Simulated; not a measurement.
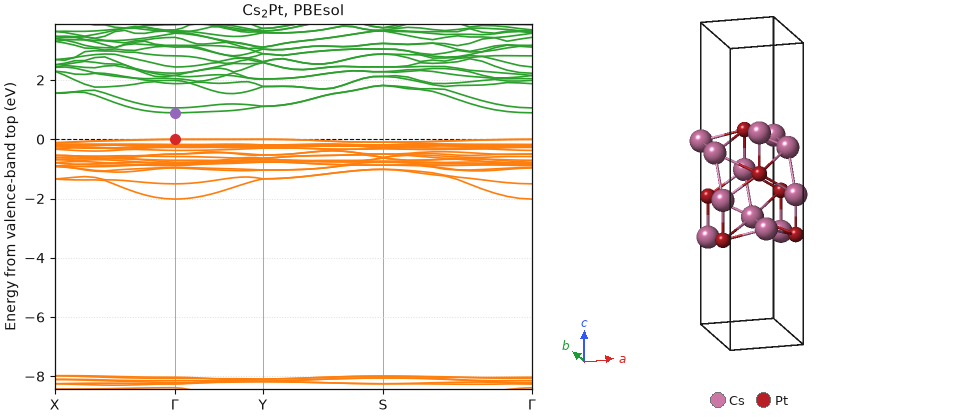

Band structure of a (100) slab cut from Cs2Pt (P6_3/mmc), ended by CsPt planes, 12 atoms in the cell, beside the structure. DFT PBEsol, scalar-relativistic, plane waves, PAW, no spin polarisation, 5×4×1 k mesh, Gaussian smearing of 0.05 eV. Energies are counted from the top of the valence band.

A semiconductor. The gap along this path is 0.89 eV and direct: both edges lie at Γ. The top valence level at Γ is a single band, not degenerate (spin aside). The next level lies only 0.01 eV lower. The top valence band spans 0.1 eV and the lowest conduction band 0.9 eV. The direct gaps are 1.11 eV at Y, 1.91 eV at S and 0.89 eV at Γ.

Spin-orbit coupling is left out, which matters for Pt.

Time and hardware: the PBEsol single point behind this (12 atoms in its input) took 3 min (wall time) on 4 threads of Intel Xeon Platinum 8488C (Sapphire Rapids), with a peak memory of 4.5 GiB. The host was shared, and the program was a development build.
